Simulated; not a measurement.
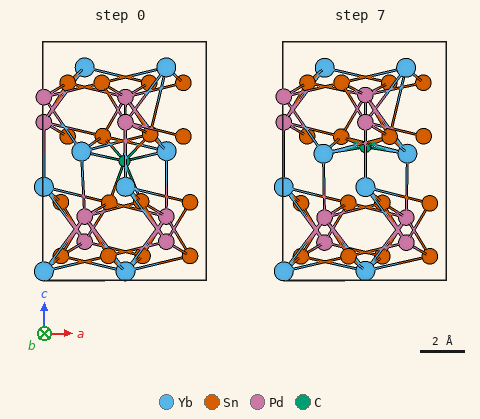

The structure of a defect cell of composition Yb$_{8}$Sn$_{16}$Pd$_{8}$C before (left) and after (right) a relaxation, at one scale.

The picture is a ball-and-stick view of the cell of the calculation (origin shifted), seen along the b axis.

Atoms near the defect were shaken at random by about 0.05 Å in each direction, so part of the fall in energy undoes that.

These are results of DFT PBEsol, scalar-relativistic, plane waves, PAW, not measurements. Set-up: plane-wave cutoff 420 eV; k-point mesh 3 × 3 × 2; occupations gaussian; smearing width 0.05 eV; mesh shifted by (0, 0, 0.5); no spin polarisation; atoms relaxed in a fixed cell; force threshold 0.03 eV/Å; at most 40 steps.

**Summarise the run.**

The C atom moves most: 0.65 Å along +c. By element the largest moves are C 0.65 Å, Yb 0.14 Å, Sn 0.12 Å, Pd 0.09 Å. The lattice vectors keep their values. Near-neighbour distances that change, for instance: C–Sn 2.394 → 2.996 Å, C–Sn 2.412 → 2.999 Å, C–Pd 2.951 → 2.393 Å, C–Sn 2.463 → 2.204 Å. Bond angles that change, for instance: Sn–C–Sn 120.5° → 155.1°, Yb–C–Sn 81.2° → 91.7°, Yb–C–Sn 83.6° → 91.7°. Over 6 accepted moves (7 points after the start) the energy falls by 0.597 eV per cell of the calculation. Largest force component: 1.4 eV/Å at the start, 0.026 eV/Å at the end. 1 step only repeated the SCF at the same geometry.

Limits of the set-up: the periodic images lie only 8.5 Å apart, so the values are limited by the cell's size; 4f states are treated without a Hubbard U.

The PBEsol relaxation behind this (33 atoms in its input) took 12 min on 8 threads of Arm Neoverse V2, with a peak memory of 8.1 GiB. Launch command: `dft run input.yaml --threads 8 --pin off --max-ram 14336MiB --backend cpu --events-out ev --progress --plain --runs-dir out`. The host was shared, so the time is rough. The program was a development build.
